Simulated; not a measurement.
System: MgO (space group P6_3mc).

Calculation: all-electron LAPW DFT, no spin polarisation; energies at scaled volumes of the given cell, shape and fractions fixed, counted from the fit's minimum, third-order Birch-Murnaghan fit. All runs: no spin polarisation.

```csv
setting,value
k mesh,9×9×6
occupations,Fermi–Dirac
smearing width,0.05 eV
potentials,"all electron LAPW, scalar relativistic"
```

Predict the pressure against volume, with one curve for each functional. The cases: PBEsol; LDA; r2SCAN.

The fitted equilibrium volumes, smallest first, are LDA 11.416, r2SCAN 11.746, PBEsol 11.831 Å³/atom. The fitted bulk moduli, smallest first, are PBEsol 120.7, r2SCAN 127.3, LDA 130.9 GPa. For PBEsol, the pressure falls from 8.83 GPa at volume 11.10 Å³/atom to −6.02 GPa at 12.51 Å³/atom, and changes sign near 11.83 Å³/atom. For LDA, the pressure falls from 3.96 GPa at volume 11.10 Å³/atom to −9.97 GPa at 12.51 Å³/atom, and changes sign near 11.42 Å³/atom.

PBEsol:
```
volume (Å³/atom)  pressure (GPa)
           11.10            8.83
           11.33            5.69
           11.57            2.85
           11.80            0.29
           12.04           -2.03
           12.28           -4.13
           12.51           -6.02
```

LDA:
```
volume (Å³/atom)  pressure (GPa)
           11.10            3.96
           11.33            1.00
           11.57           -1.67
           11.80           -4.08
           12.04           -6.25
           12.28           -8.20
           12.51           -9.97
```

r2SCAN:
```
volume (Å³/atom)  pressure (GPa)
           11.10            8.14
           11.33            4.92
           11.57            2.01
           11.80           -0.61
           12.04           -2.99
           12.28           -5.14
           12.51           -7.08
```

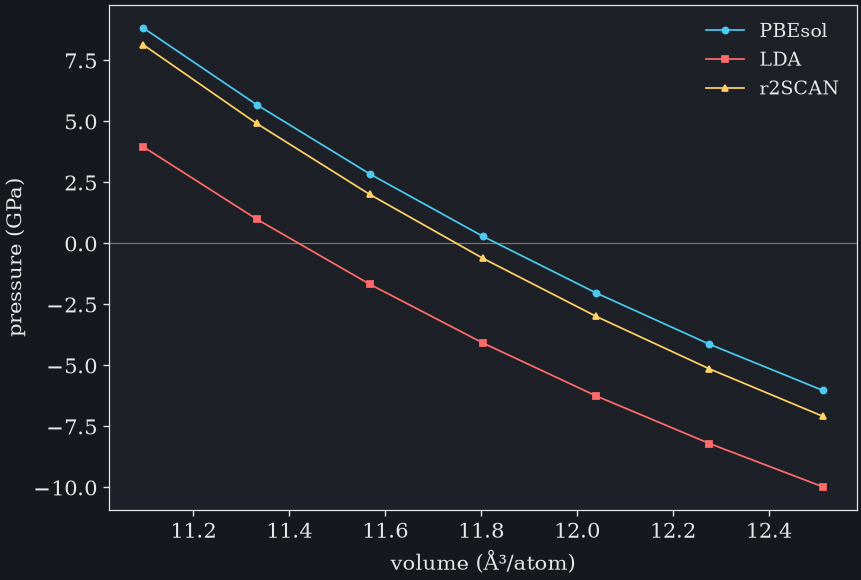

Keep in mind: the atomic fractions, and in a volume scan the shape, are frozen while scaling, which makes layered, chain and framework solids too stiff.

Wall times with 4 atoms in the input: LDA equation of state, 80 s; PBEsol equation of state, 85 s; r2SCAN equation of state, 92 s. They ran on 2 threads of AMD EPYC 7R43 (Zen 3). Each time covers all that its run computed. The hosts were shared, so the times are rough. The program was a development build.
